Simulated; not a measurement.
Consider SiO₂.

Input file:

```
crystal:
  lattice:
    - [-2.4731478958, 2.4731478958, 3.6568456644]
    - [2.4731478958, -2.4731478958, 3.6568456644]
    - [2.4731478958, 2.4731478958, -3.6568456644]
  atoms:
    - { symbol: Si, position: [0.0, 0.0, 0.0] }
    - { symbol: Si, position: [0.75, 0.25, 0.5] }
    - { symbol: O, position: [0.375, 0.2231326432, 0.3481326432] }
    - { symbol: O, position: [0.9731326432, 0.625, 0.8481326432] }
    - { symbol: O, position: [0.7768673568, 0.125, 0.1518673568] }
    - { symbol: O, position: [0.875, 0.0268673568, 0.6518673568] }
kpoints:
  mp_grid: { grid: [4, 4, 4] }
  band_path:
    path:
      - [0.0, 0.0, 0.0]
      - [0.0, 0.0, 0.5]
      - [0.25, 0.25, 0.25]
      - [0.0, 0.5, 0.0]
      - [0.5, 0.5, -0.5]
      - [0.3643475653, 0.6356524347, -0.3643475653]
      - [-0.3643475653, 0.3643475653, 0.3643475653]
      - [-0.2286951306, 0.2286951306, 0.5]
      - [0.5, 0.5, -0.2286951306]
    npoints: 1
hamiltonian:
  xc: pbe0
scf:
  occupations: { method: fixed }
  n_extra_bands: 5
output:
  forces: true
  stress: true
  eigenvalues: true
  write_density: true
  write_potential: true
  elf: true
  volumetric_format: npy
```

Command:

```sh
dft run input.yaml --threads 4 --pin off --max-ram 6451MiB --backend cpu --events-out ev --progress --plain --runs-dir out
```

Below, planes, directions and counts refer to the conventional cell (a = 4.95 Å, b = 4.95 Å, c = 7.31 Å, α = 90.00°, β = 90.00°, γ = 90.00°).

Space group I-42d; a cell that goes back to a database of computed crystals (as listed there, or changed since), not necessarily the ambient phase; started from the database structure prototype, which need not be the ambient phase.

The calculation used DFT, PBE0, plane waves, PAW.

Q: What will maps of the valence pseudo-density and electron localisation function show?

A: Si–O (1.61 Å): ρ is about 1.3 e/Å³ halfway; the ELF peaks at about 0.85 between the atoms; a short, strongly polar bond.

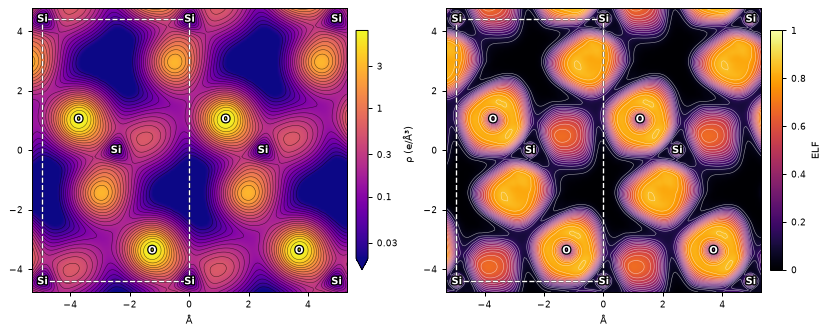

Computed valence pseudo-density and electron localisation function on the (101) plane of the conventional cell, in this order. Atoms just off the plane (O, 0.5 Å away) can leave unmarked features too.

In a PAW calculation such maps are meaningful between the atoms, not at the nuclei.

Timing: the PBE0 single point behind this (6 atoms in its input) needed 36 s of wall time on 4 threads of Arm Neoverse V1, with a peak memory of 1.1 GiB. The host was shared, so the time is rough. The program was a development build.
